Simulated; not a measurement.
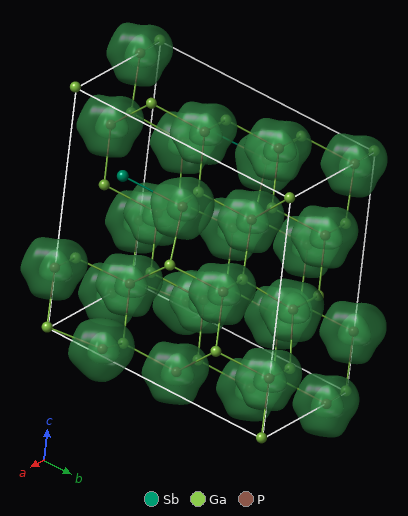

Figure 1: Ga15SbP16 (cell with a defect). Isosurface of the electron localisation function at 0.65 (green), seen slightly off an axis. Core shells and regions of very low density are left out. Sticks mark near contacts.

The calculation used DFT PBE, scalar-relativistic, plane waves, PAW.

In a PAW calculation such maps are meaningful between the atoms, not at the nuclei.

What do the ELF domains correspond to?

At this value the surface marks out 16 regions on P in which the atom's valence shell and bonds are merged, counted in one cell of 32 atoms. Any copies at cell faces, edges or corners count once. Along the contacts the grid gives the following. Ga–P (2.36 Å): the ELF peaks at about 0.90 in the valence shell of P, 0.7 Å from its nucleus, and is about 0.75 at the midpoint. Sb–P (2.66 Å): the ELF peaks at about 0.85 in the valence shell of P, 0.8 Å from its nucleus, and is about 0.65 at the midpoint.

Metal or insulator at this level of theory?

It is gapped, with a Kohn–Sham gap of 0.54 eV on the k-point mesh (the band edges may lie off the mesh, which would make the gap smaller).

Run time: the PBE relaxation behind this (32 atoms in its input) needed 91 s (wall time) on 4 threads of Intel Xeon Platinum 8259CL (Skylake/Cascade Lake), with a peak memory of 1.5 GiB. The host was shared, so the time is rough. The program was a development build.
